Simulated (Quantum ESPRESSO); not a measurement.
# Be (Beryllium) (P6_3/mmc) in Quantum ESPRESSO: convergence with wavefunction cutoff

Aim: find how far wavefunction cutoff must go before the results for Be (Beryllium) settle, at PBEsol. This setting moves, with any that are tied to it; all else stays.

Program: Quantum ESPRESSO 7.5. These are calculated values, not measurements. Logs are shortened: lines on timing, memory, paths and dates and some standing lists are left out, and cuts for length are marked.

### 1 Starting point

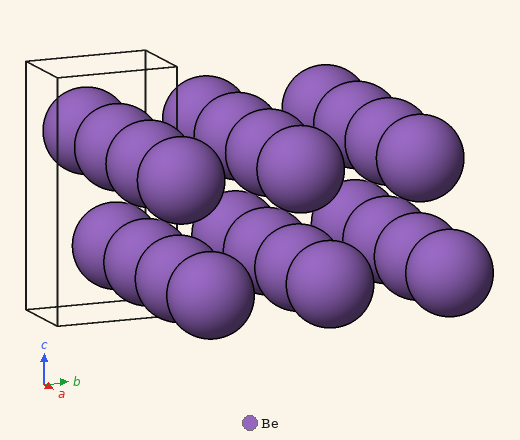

The structure, seen slightly off an axis (beryllium purple).

### 2 With wavefunction cutoff 42 Ry

Contents of pw.in:

```
&CONTROL
  calculation = 'scf'
  prefix = 'pwscf'
  outdir = './tmp'
  pseudo_dir = './pseudo'
  tprnfor = .true.
  tstress = .true.
  disk_io = 'nowf'
/
&SYSTEM
  ibrav = 0
  nat = 2
  ntyp = 1
  ecutwfc = 42
  nbnd = 9
  occupations = 'smearing'
  smearing = 'fd'
  degauss = 0.00367493
/
&ELECTRONS
  conv_thr = 4d-10
  electron_maxstep = 120
  mixing_beta = 0.5
/
ATOMIC_SPECIES
Be     9.0122 Be.upf
CELL_PARAMETERS angstrom
   2.2853000000    0.0000000000    0.0000000000
  -1.1426500000    1.9791278553    0.0000000000
   0.0000000000    0.0000000000    3.5842000000
ATOMIC_POSITIONS crystal
Be     0.6666666667    0.3333333333    0.7500000000
Be     0.3333333333    0.6666666667    0.2500000000
K_POINTS automatic
13 13 8 0 0 0
```

Potentials or basis: PseudoDojo 0.4 SR PBEsol stringent.

On the command line:

```
> OMP_NUM_THREADS=1 pw.x -in pw.in > pw.out
```

pw.out:

```text
This program is part of the open-source Quantum ESPRESSO suite
     for quantum simulation of materials; please cite
         "P. Giannozzi et al., J. Phys.:Condens. Matter 21 395502 (2009);
         "P. Giannozzi et al., J. Phys.:Condens. Matter 29 465901 (2017);
         "P. Giannozzi et al., J. Chem. Phys. 152 154105 (2020);
     in publications or presentations arising from this work. More details at

     Message from routine setup:
     using ibrav=0 with symmetry is DISCOURAGED, use correct ibrav instead

     G-vector sticks info
     --------------------
     sticks:   dense  smooth     PW     G-vecs:    dense   smooth      PW
     Sum         211     211     73                 3993     3993     761

     Using Slab Decomposition

     bravais-lattice index     =            0
     lattice parameter (alat)  =       4.3186  a.u.
     unit-cell volume          =     109.3971 (a.u.)^3
     number of atoms/cell      =            2
     number of atomic types    =            1
     number of electrons       =         8.00
     number of Kohn-Sham states=            9
     kinetic-energy cutoff     =      42.0000  Ry
     charge density cutoff     =     168.0000  Ry
     scf convergence threshold =      4.0E-10
     mixing beta               =       0.5000
     number of iterations used =            8  plain     mixing
     Exchange-correlation= PBESOL
                           (   1   4  10   8   0   0   0)

     celldm(1)=   4.318591  celldm(2)=   0.000000  celldm(3)=   0.000000
     celldm(4)=   0.000000  celldm(5)=   0.000000  celldm(6)=   0.000000

     crystal axes: (cart. coord. in units of alat)
               a(1) = (   1.000000   0.000000   0.000000 )
               a(2) = (  -0.500000   0.866025   0.000000 )
               a(3) = (   0.000000   0.000000   1.568372 )

     reciprocal axes: (cart. coord. in units 2 pi/alat)
               b(1) = (  1.000000  0.577350 -0.000000 )
               b(2) = (  0.000000  1.154701  0.000000 )
               b(3) = (  0.000000 -0.000000  0.637604 )

     PseudoPot. # 1 for Be read from file:
     Be.upf
     Pseudo is Norm-conserving, Zval =  4.0
     Generated using ONCVPSP code by D. R. Hamann
     Using radial grid of 1358 points,  4 beta functions with:
                l(1) =   0
                l(2) =   0
                l(3) =   1
                l(4) =   1

     atomic species   valence    mass     pseudopotential
     Be                4.00     9.01220     Be( 1.00)

     24 Sym. Ops., with inversion, found (12 have fractional translation)

   Cartesian axes

     site n.     atom                  positions (alat units)
         1        Be     tau(   1) = (   0.5000000   0.2886751   1.1762788  )
         2        Be     tau(   2) = (  -0.0000000   0.5773503   0.3920929  )

     number of k points=   105  Fermi-Dirac smearing, width (Ry)=  0.0037

     Number of k-points >= 100: set verbosity='high' to print them.

     Dense  grid:     3993 G-vectors     FFT dimensions: (  18,  18,  30)

     Initial potential from superposition of free atoms

     starting charge       7.9996, renormalised to       8.0000
     Starting wfcs are    4 randomized atomic wfcs +    5 random wfcs

     Self-consistent Calculation

     iteration #  1     ecut=    42.00 Ry     beta= 0.50
     Davidson diagonalization with overlap
     ethr =  1.00E-02,  avg # of iterations =  6.1

     total energy              =     -54.93417152 Ry
     estimated scf accuracy    <       0.09321445 Ry

     iteration #  2     ecut=    42.00 Ry     beta= 0.50
     Davidson diagonalization with overlap
     ethr =  1.17E-03,  avg # of iterations =  1.0

     total energy              =     -54.92885207 Ry
     estimated scf accuracy    <       0.02076439 Ry

     iteration #  3     ecut=    42.00 Ry     beta= 0.50
     Davidson diagonalization with overlap
     ethr =  2.60E-04,  avg # of iterations =  1.3
[... 15 lines left out ...]
     total energy              =     -54.92946854 Ry
     estimated scf accuracy    <          3.2E-09 Ry

     iteration #  6     ecut=    42.00 Ry     beta= 0.50
     Davidson diagonalization with overlap
     ethr =  4.00E-11,  avg # of iterations =  2.1

     total energy              =     -54.92946855 Ry
     estimated scf accuracy    <          1.1E-09 Ry

     iteration #  7     ecut=    42.00 Ry     beta= 0.50
     Davidson diagonalization with overlap
     ethr =  1.43E-11,  avg # of iterations =  1.0

     End of self-consistent calculation

     Number of k-points >= 100: set verbosity='high' to print the bands.

     the Fermi energy is     8.3461 ev

!    total energy              =     -54.92946855 Ry
     estimated scf accuracy    <          1.7E-12 Ry
     smearing contrib. (-TS)   =      -0.00007767 Ry
     internal energy E=F+TS    =     -54.92939088 Ry

     The total energy is F=E-TS. E is the sum of the following terms:
     one-electron contribution =     -29.37655318 Ry
     hartree contribution      =       8.31248361 Ry
     xc contribution           =      -9.52398093 Ry
     ewald contribution        =     -24.34134039 Ry

     convergence has been achieved in   7 iterations

     Forces acting on atoms (cartesian axes, Ry/au):

     atom    1 type  1   force =    -0.00000000   -0.00000000    0.00000000
     atom    2 type  1   force =     0.00000000    0.00000000    0.00000000

     Total force =     0.000000     Total SCF correction =     0.000000

     Computing stress (Cartesian axis) and pressure

          total   stress  (Ry/bohr**3)                   (kbar)     P=    -4721.30
  -0.03214054   0.00000000   0.00000000        -4728.04        0.00        0.00
   0.00000000  -0.03214054   0.00000000            0.00    -4728.04        0.00
   0.00000000   0.00000000  -0.03200306            0.00        0.00    -4707.81

=------------------------------------------------------------------------------=
   JOB DONE.
=------------------------------------------------------------------------------=
```

Wall time 4.6 s (1 thread of Intel Xeon at 2.70GHz, shared host); peak memory 0.04 GiB.

Results:

- Free energy: -747.3535 eV
- Pressure: -472.1 GPa
- Band gap on the k mesh: none (metal or under the smearing width)

### 3 With wavefunction cutoff 53 Ry

Edit pw.in of step 2 so:

```diff
@@ -13,3 +13,3 @@
   ntyp = 1
-  ecutwfc = 42
+  ecutwfc = 53
   nbnd = 9
```

Potentials or basis: PseudoDojo 0.4 SR PBEsol stringent.

On the command line:

```
> OMP_NUM_THREADS=1 pw.x -in pw.in > pw.out
```

It took 6.1 s on 1 thread of Intel Xeon at 2.70GHz, shared host; peak memory 0.05 GiB.

Results:

* Free energy: -759.4723 eV
* Pressure: -229.4 GPa
* Band gap on the k mesh: none (metal or under the smearing width)

### 4 With wavefunction cutoff 64 Ry

Edit pw.in of step 3 so:

```diff
@@ -13,3 +13,3 @@
   ntyp = 1
-  ecutwfc = 53
+  ecutwfc = 64
   nbnd = 9
```

On the command line:

```
> OMP_NUM_THREADS=1 pw.x -in pw.in > pw.out
```

Run time: 8.2 s. Hardware: 1 thread of Intel Xeon at 2.70GHz, shared host; peak memory 0.05 GiB.

What came out:

```
Free energy            : -763.8563 eV
Pressure               : -92.9 GPa
Band gap on the k mesh : none (metal or under the smearing width)
```

### 5 With wavefunction cutoff 74 Ry

Edit pw.in of step 4 so:

```diff
@@ -13,3 +13,3 @@
   ntyp = 1
-  ecutwfc = 64
+  ecutwfc = 74
   nbnd = 9
```

On the command line:

```
> OMP_NUM_THREADS=1 pw.x -in pw.in > pw.out
```

It took 8.9 s on 1 thread of Intel Xeon at 2.70GHz, shared host; peak memory 0.05 GiB.

Results:

- Free energy: -765.1270 eV
- Pressure: -35.7 GPa
- Band gap on the k mesh: none (metal or under the smearing width)

### 6 With wavefunction cutoff 85 Ry

Edit pw.in of step 5 so:

```diff
@@ -13,3 +13,3 @@
   ntyp = 1
-  ecutwfc = 74
+  ecutwfc = 85
   nbnd = 9
```

Potentials or basis: PseudoDojo 0.4 SR PBEsol stringent.

On the command line:

```
> OMP_NUM_THREADS=1 pw.x -in pw.in > pw.out
```

Wall time 7.9 s (1 thread of Intel Xeon at 2.70GHz, shared host); peak memory 0.06 GiB.

Results (log left out):

| Quantity | Value |
| --- | --- |
| Free energy | -765.5150 eV |
| Pressure | -11.7 GPa |
| Band gap on the k mesh | none (metal or under the smearing width) |

### 7 With wavefunction cutoff 95 Ry

Edit pw.in of step 6 so:

```diff
@@ -13,3 +13,3 @@
   ntyp = 1
-  ecutwfc = 85
+  ecutwfc = 95
   nbnd = 9
```

On the command line:

```
> OMP_NUM_THREADS=1 pw.x -in pw.in > pw.out
```

Run time: 16 s. Hardware: 1 thread of Intel Xeon at 2.70GHz, shared host; peak memory 0.06 GiB.

It converged, with:

```yaml
Free_energy: -765.5905 eV
Pressure: -5.2 GPa
Band_gap_on_the_k_mesh: none (metal or under the smearing width)
```

### 8 With wavefunction cutoff 106 Ry

Edit pw.in of step 7 so:

```diff
@@ -13,3 +13,3 @@
   ntyp = 1
-  ecutwfc = 95
+  ecutwfc = 106
   nbnd = 9
```

On the command line:

```
> OMP_NUM_THREADS=1 pw.x -in pw.in > pw.out
```

Wall time 14 s (1 thread of Intel Xeon at 2.70GHz, shared host); peak memory 0.07 GiB.

Results (log left out):

- Free energy: -765.6037 eV
- Pressure: -3.6 GPa
- Band gap on the k mesh: none (metal or under the smearing width)

### 9 With wavefunction cutoff 127 Ry

Edit pw.in of step 8 so:

```diff
@@ -13,3 +13,3 @@
   ntyp = 1
-  ecutwfc = 106
+  ecutwfc = 127
   nbnd = 9
```

Potentials or basis: PseudoDojo 0.4 SR PBEsol stringent.

On the command line:

```
> OMP_NUM_THREADS=1 pw.x -in pw.in > pw.out
```

Run time: 16 s. Hardware: 1 thread of Intel Xeon at 2.70GHz, shared host; peak memory 0.08 GiB.

The run converged. Its results:

* Free energy: -765.6047 eV
* Pressure: -3.4 GPa
* Band gap on the k mesh: none (metal or under the smearing width)

### 10 With wavefunction cutoff 159 Ry

Edit pw.in of step 9 so:

```diff
@@ -13,3 +13,3 @@
   ntyp = 1
-  ecutwfc = 127
+  ecutwfc = 159
   nbnd = 9
```

On the command line:

```
> OMP_NUM_THREADS=1 pw.x -in pw.in > pw.out
```

Run time: 28 s. Hardware: 1 thread of Intel Xeon at 2.70GHz, shared host; peak memory 0.11 GiB.

It converged, with:

| Quantity | Value |
| --- | --- |
| Free energy | -765.6051 eV |
| Pressure | -3.4 GPa |
| Band gap on the k mesh | none (metal or under the smearing width) |

### 11 The series at a glance

| wavefunction cutoff | energy less the tightest run, at zero smearing (meV/atom) | pressure (GPa) | SCF cycles | CPU time (s) | peak memory (GiB) |
| --- | --- | --- | --- | --- | --- |
| 42 Ry | 9125.79 | -472.13 | 7 | 4.6 | 0.04 |
| 53 Ry | 3066.40 | -229.36 | 6 | 6.1 | 0.05 |
| 64 Ry | 874.38 | -92.95 | 6 | 8.2 | 0.05 |
| 74 Ry | 239.04 | -35.75 | 6 | 8.9 | 0.05 |
| 85 Ry | 45.04 | -11.68 | 5 | 7.9 | 0.06 |
| 95 Ry | 7.29 | -5.19 | 5 | 16 | 0.06 |
| 106 Ry | 0.69 | -3.58 | 5 | 14 | 0.07 |
| 127 Ry | 0.18 | -3.38 | 5 | 16 | 0.08 |
| 159 Ry | 0.00 | -3.39 | 5 | 28 | 0.11 |

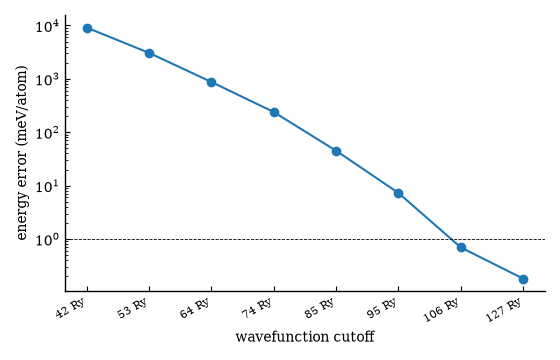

Size of the energy error against the tightest run, which is left out; errors under 0.01 meV/atom are drawn at 0.01, and the dashed line marks 1 meV/atom.

Against the tightest run, the energy stays within 1 meV/atom from 106 Ry on; the pressure stays within 0.1 GPa from 127 Ry on. The tightest run that finished is the yardstick and may itself not be fully converged.
